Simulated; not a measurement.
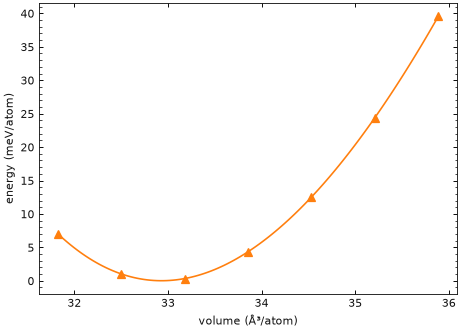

The figure shows the energy against volume for BiTe, space group Fm-3m (No. 225).

Starting cell:
```
CELL_PARAMETERS angstrom
0.00000 3.23500 3.23500
3.23500 0.00000 3.23500
3.23500 3.23500 0.00000
ATOMIC_POSITIONS crystal
Bi 0.00000 0.00000 0.00000
Te 0.50000 0.50000 0.50000
```

Method: plane-wave DFT, no spin polarisation; energies at scaled volumes of the given cell, shape and fractions fixed, counted from the fit's minimum, third-order Birch-Murnaghan fit. Level: PBE0.

k mesh 4×4×4; occupations Fermi–Dirac; smearing width 0.05 eV; potentials built-in PAW; wave cutoff 420 eV; density cutoff 1680 eV.

This calculation gives: equilibrium volume 32.93 Å³/atom and bulk modulus 56.5 GPa.

Now the level changes from PBE0 to PBEsol. The second calculation uses k mesh 7×7×7. What happens?

The equilibrium volume falls from 32.93 to 32.81 Å³/atom (−0.4 %) and the bulk modulus falls from 56.5 to 53.0 GPa (−6.2 %).

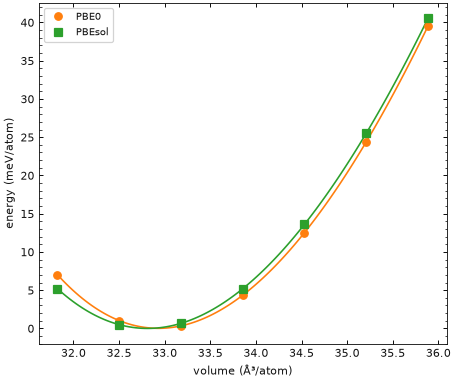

The two results together.

For PBE0, limits of the calculation: coarse k mesh; spin-orbit coupling left out, heavy elements.

For PBEsol, limits of the calculation: spin-orbit coupling left out, heavy elements.

V0 and the bulk modulus come from third-order Birch–Murnaghan fits.

Wall-clock times with 2 atoms in the input: PBEsol single point (7 runs), 1.7 to 2.5 s each; PBEsol equation of state, 14 s; PBE0 single point (7 runs), 22 to 31 s each; PBE0 equation of state, 3 min. They ran on 2 threads of Arm Neoverse N1. This isn't a like-for-like benchmark. The hosts were shared, so the times are rough. The program was a development build.
